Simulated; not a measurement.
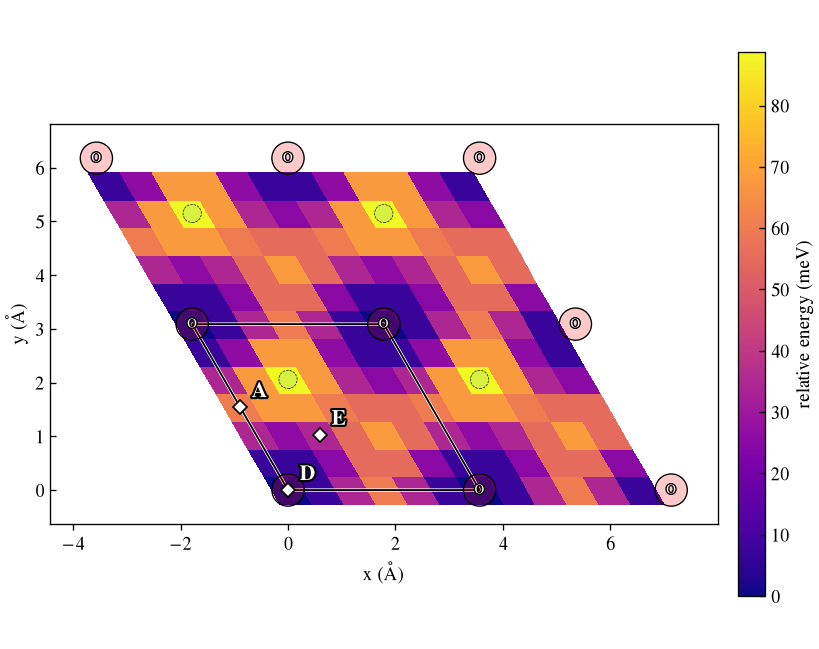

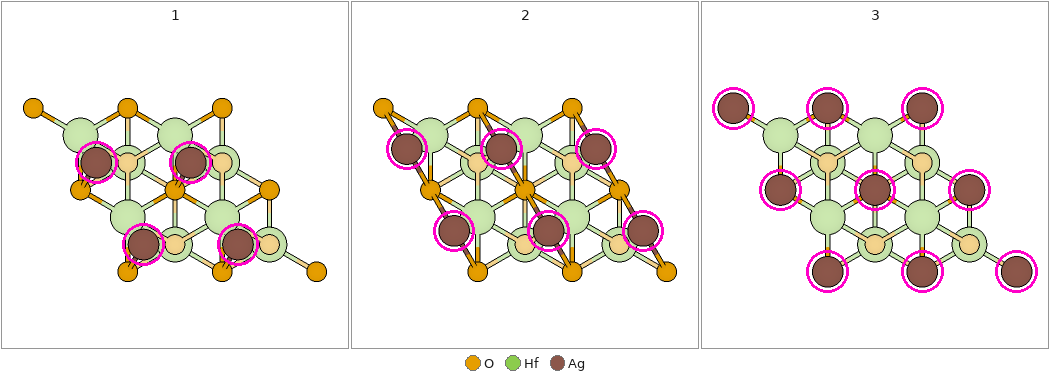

Ag on a HfO₂(111) slab cut from the Fm-3m phase, its upper half relaxed before the scan (6 atoms of substrate and one adsorbate in a 1 × 1 cell). Ag is moved over the surface cell; relaxed at each place: the height of the adsorbate's atoms; substrate rigid; the origin of the map has the adsorbate above O6. Places are given modulo a cell vector. The map is drawn in real space over the plane of the surface. Grid: 6 × 6 points; 10 points were computed and 26 follow by symmetry. Energies are in meV, from the lowest grid point. With one adsorbate in each 1 × 1 cell, its nearest image is 3.6 Å away, so neighbouring adsorbates interact. All numbers below come from DFT PBEsol, scalar-relativistic, plane waves, PAW. Settings: cutoff 420 eV, k-mesh 9×9×1, gaussian smearing 0.05 eV, spin-polarised.

The picture shows one coloured cell a grid point, labelled circles for the atoms of the top layer and small ones for the second layer, the outline of one cell of the 2 × 2 shown, lettered points. The numbered pictures are the structures at these points, in random order. Rings mark the moved atoms.

Which structure belongs to which point?

A is structure 2: a bridge site between two O atoms, (0/6, 3/6) of the cell vectors, 60 meV; D is structure 3: the top site over a surface O atom, (0/6, 0/6) of the cell vectors, 0 meV; E is structure 1: (2/6, 2/6) of the cell vectors [nearest 1 O at 2.63 Å], 34 meV.

PAW datasets: the set soft_1.

Run time: the run behind this (7 atoms in its input) took 8.4 min on 2 threads of AMD EPYC 9R45 (Zen 5). Launch command: `dft run input.yaml --threads 2 --pin off --max-ram 6144MiB --backend cpu --events-out ev --progress --plain --runs-dir out`. The host was shared, and the program was a development build.
